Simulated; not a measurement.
# YbMg$_{2}$Bi$_{2}$: density-of-states calculation (part 2 of 2)

YbMg$_{2}$Bi$_{2}$ (P-3m1, 5 atoms in the cell); DFT PBE, spin-orbit coupling, plane waves, PAW; cutoff 420 eV, 8×8×4 k-mesh, Gaussian smearing of 0.05 eV. The structure derives from an entry of the Crystallography Open Database.

Geometry of the input (Å; fractional positions):
```
4.7939  0.0000  0.0000
-2.3969  4.1516  0.0000
0.0000  0.0000  7.6446
Yb 0.0000  0.0000  0.0000
Mg 0.6667  0.3333  0.6306
Mg 0.3333  0.6667  0.3694
Bi 0.6667  0.3333  0.2372
Bi 0.3333  0.6667  0.7628
```

### Output, continued
```
  k-point 0: bands = ["-67.8792", "-67.8792", "-67.8787", "-67.8787", "-42.8336", "-42.8336", "-34.8273", "-34.8273", "-34.8242", "-34.8242", "-34.5412", "-34.5412", "-34.5381", "-34.5381", "-34.5371", "-34.5371", "-34.5340", "-34.5340", "-19.7409", "-19.7409", "-15.0507", "-15.0507", "-15.0436", "-15.0436", "-15.0421", "-15.0421", "-15.0414", "-15.0414", "-13.6164", "-13.6164", "-13.6036", "-13.6036", "-12.0794", "-12.0794", "-12.0733", "-12.0733", "-12.0655", "-12.0655", "-12.0534", "-12.0534", "-12.0484", "-12.0484", "-12.0466", "-12.0466", "-2.4643", "-2.4643", "-1.6985", "-1.6985", "4.0052", "4.0052", "6.6214", "6.6214", "6.8798", "6.8798", "7.5960", "7.5960", "7.7253", "7.7253", "7.7291", "7.7291", "7.7828", "7.7828", "8.8080", "8.8080", "8.8656", "8.8656", "8.8850", "8.8850", "9.0669", "9.0669", "9.1700", "9.1700", "9.3284", "9.3284", "9.3851", "9.3851", "9.4967", "9.4967", "10.7451", "10.7451", "10.9843", "10.9843", "10.9856", "10.9856", "11.6267", "11.6267", "11.6701", "11.6701", "12.1486", "12.1486"]
  k-point 1: bands = ["-67.8792", "-67.8792", "-67.8787", "-67.8787", "-42.8336", "-42.8336", "-34.8273", "-34.8273", "-34.8242", "-34.8242", "-34.5412", "-34.5412", "-34.5381", "-34.5381", "-34.5371", "-34.5371", "-34.5340", "-34.5340", "-19.7409", "-19.7409", "-15.0508", "-15.0508", "-15.0434", "-15.0434", "-15.0426", "-15.0426", "-15.0408", "-15.0408", "-13.6164", "-13.6164", "-13.6036", "-13.6036", "-12.0788", "-12.0788", "-12.0739", "-12.0739", "-12.0646", "-12.0646", "-12.0535", "-12.0535", "-12.0483", "-12.0483", "-12.0475", "-12.0475", "-2.3715", "-2.3715", "-1.8322", "-1.8322", "4.3603", "4.3603", "6.3606", "6.3606", "6.8042", "6.8042", "7.6087", "7.6087", "7.6705", "7.6705", "7.7595", "7.7595", "7.7820", "7.7820", "7.9722", "7.9722", "8.7208", "8.7208", "9.0409", "9.0409", "9.1133", "9.1133", "9.1708", "9.1708", "9.2134", "9.2134", "9.4069", "9.4069", "10.0150", "10.0150", "10.8752", "10.8752", "10.8868", "10.8868", "11.3959", "11.3959", "11.8611", "11.8611", "11.9264", "11.9264", "12.6512", "12.6512"]
  k-point 2: bands = ["-67.8792", "-67.8792", "-67.8787", "-67.8787", "-42.8336", "-42.8336", "-34.8273", "-34.8273", "-34.8242", "-34.8242", "-34.5412", "-34.5412", "-34.5381", "-34.5381", "-34.5371", "-34.5371", "-34.5340", "-34.5340", "-19.7409", "-19.7409", "-15.0510", "-15.0510", "-15.0433", "-15.0433", "-15.0430", "-15.0430", "-15.0405", "-15.0405", "-13.6165", "-13.6165", "-13.6036", "-13.6036", "-12.0780", "-12.0780", "-12.0747", "-12.0747", "-12.0635", "-12.0635", "-12.0536", "-12.0536", "-12.0485", "-12.0485", "-12.0482", "-12.0482", "-2.1601", "-2.1601", "-2.0829", "-2.0829", "5.1047", "5.1047", "5.4969", "5.4969", "7.0846", "7.0846", "7.1690", "7.1690", "7.7005", "7.7005", "7.7818", "7.7818", "7.8343", "7.8343", "7.8921", "7.8921", "8.4677", "8.4677", "9.0839", "9.0839", "9.1261", "9.1261", "9.1636", "9.1636", "9.1647", "9.1647", "9.3863", "9.3863", "10.2006", "10.2006", "10.7608", "10.7608", "10.7920", "10.7920", "12.1539", "12.1539", "12.2814", "12.2814", "12.5241", "12.5241", "12.8337", "12.8337"]
  k-point 34: bands = ["-67.8790", "-67.8790", "-67.8789", "-67.8789", "-42.8334", "-42.8334", "-34.8260", "-34.8260", "-34.8256", "-34.8256", "-34.5406", "-34.5406", "-34.5397", "-34.5397", "-34.5356", "-34.5356", "-34.5347", "-34.5347", "-19.7440", "-19.7440", "-15.0473", "-15.0473", "-15.0437", "-15.0437", "-15.0411", "-15.0411", "-15.0386", "-15.0386", "-13.6254", "-13.6254", "-13.6182", "-13.6182", "-12.0734", "-12.0734", "-12.0704", "-12.0704", "-12.0613", "-12.0613", "-12.0562", "-12.0562", "-12.0480", "-12.0480", "-12.0478", "-12.0478", "-1.6726", "-1.6726", "-1.6246", "-1.6246", "4.2850", "4.2850", "4.5702", "4.5702", "5.3914", "5.3914", "6.0174", "6.0174", "7.0563", "7.0563", "7.3967", "7.3967", "7.7804", "7.7804", "7.7888", "7.7888", "7.8211", "7.8211", "9.0962", "9.0962", "9.1046", "9.1046", "9.1125", "9.1125", "9.1265", "9.1265", "10.0981", "10.0981", "10.2615", "10.2615", "11.4085", "11.4085", "11.6015", "11.6015", "11.7776", "11.7776", "12.3469", "12.3469", "12.4639", "12.4639", "13.3019", "13.3019"]
--- Löwdin populations: 5 sites ---
  site symbol       q [e]
     0     Yb     24.0104
     1     Mg      8.6998
     2     Mg      8.6998
     3     Bi     16.0968
     4     Bi     16.0968
  spilling = 0.005354 (of n_electrons = 74.000000)
--- Occupation matrices: 1 shell (Löwdin-built; ε = 2.00e-2, provisional) ---
  Yb0 f_4F: site group D3d (-3m)
  Yb0 f_4F spinor Tr n = 13.8490  λ = 0.980 0.980 0.980 0.980 0.982 0.982 0.986 0.986 0.999 0.999 0.999 0.999 0.999 0.999  [14× z3 0.14 E1/2u(0.71)]
  Tr n, λ and their labels are of the run-group-symmetrised matrices; stabiliser: 24 of 24 elements of G0×{1,Θ} (closed), max defect 6.3e-15 at τ = 4.2e-3
```

### File populations.tsv
```
# site	symbol	l	j	q
# orbitals = lowdin
# n_electrons = 74.000000
# spilling = 0.005354
# projection_atom_Yb: [Kr 4d10] 4f14 5s2 5p6 5d0 6s2
0	Yb	0_5S	0.5	1.986625
0	Yb	0_6S	0.5	0.492122
0	Yb	1_5P	0.5	1.998215
0	Yb	1_5P	1.5	3.994169
0	Yb	2_5D	1.5	0.690885
0	Yb	2_5D	2.5	0.999379
0	Yb	3_4F	2.5	5.992116
0	Yb	3_4F	3.5	7.856883
1	Mg	0_2S	0.5	1.995332
1	Mg	0_3S	0.5	0.704634
1	Mg	1_2P	0.5	1.999961
1	Mg	1_2P	1.5	3.999923
2	Mg	0_2S	0.5	1.995332
2	Mg	0_3S	0.5	0.704634
2	Mg	1_2P	0.5	1.999961
2	Mg	1_2P	1.5	3.999923
3	Bi	0_6S	0.5	1.718712
3	Bi	1_6P	0.5	1.579425
3	Bi	1_6P	1.5	2.806761
3	Bi	2_5D	1.5	3.997611
3	Bi	2_5D	2.5	5.994340
4	Bi	0_6S	0.5	1.718712
4	Bi	1_6P	0.5	1.579425
4	Bi	1_6P	1.5	2.806761
4	Bi	2_5D	1.5	3.997611
4	Bi	2_5D	2.5	5.994340
```

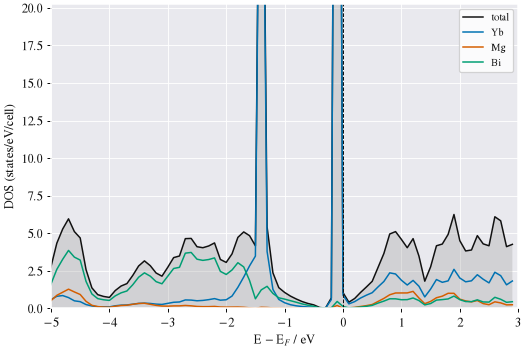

**Figure 1.** Density of states (projected on Löwdin-orthogonalised atomic shells), with energies from the Fermi level. There are states at the Fermi level: a metal at this level of theory.

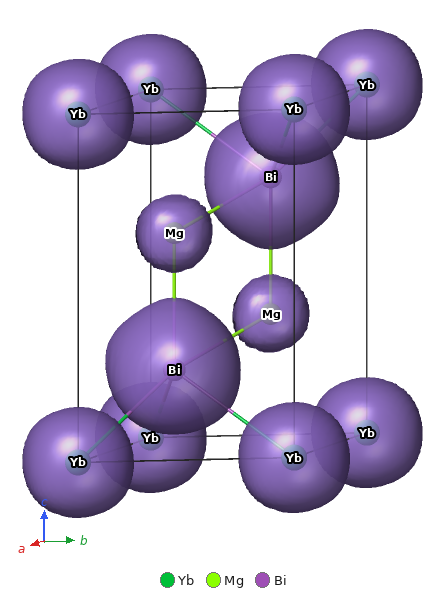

**Figure 2.** Isosurface of the valence electron density at 0.2 e/Å³ (purple), seen slightly off an axis. Sticks mark near contacts. The outline is the cell set on symmetry axes. At this value the density breaks into separate islands; it holds about 85 % of the electrons treated as valence (semicore included). It is pinched off along the Mg–Bi (2.95 Å), Yb–Bi (3.31 Å) and Mg–Bi (3.01 Å) contacts. On the grid the lowest density along these lines, outside the cores, is 0.15 e/Å³ (Mg–Bi, 2.95 Å), 0.14 e/Å³ (Yb–Bi, 3.31 Å) and 0.15 e/Å³ (Mg–Bi, 3.01 Å). The plotted fields are those of the smooth pseudo-waves, so they aren't physical inside the PAW spheres.

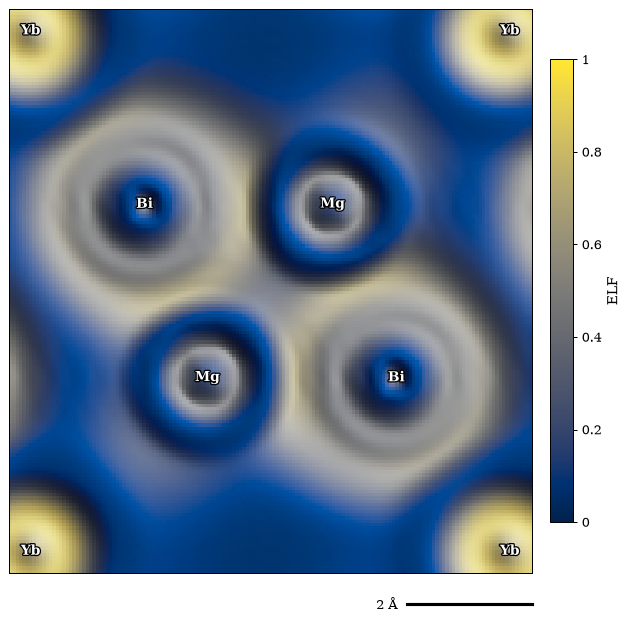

**Figure 3.** ELF on the (110) plane of the conventional cell. The section cuts through Yb, Mg and Bi sites. Mg–Bi (2.95 Å): the ELF is about 0.65 at the midpoint (no localised pair between them). Mg–Bi (3.01 Å): the ELF is about 0.60 at the midpoint. The strong features right at Yb lie inside the PAW spheres (semicore, d or f shells) and say nothing about bonding.

The PBE single point with spin-orbit coupling behind this (5 atoms in its input) took 56 s (wall time) on 4 threads of Arm Neoverse V2, with a peak memory of 1.5 GiB. Command: `dft run input.yaml --threads 4 --pin off --max-ram 7168MiB --backend cpu --events-out ev --progress --plain --runs-dir out`. The host was shared with other jobs. The program was a development build.
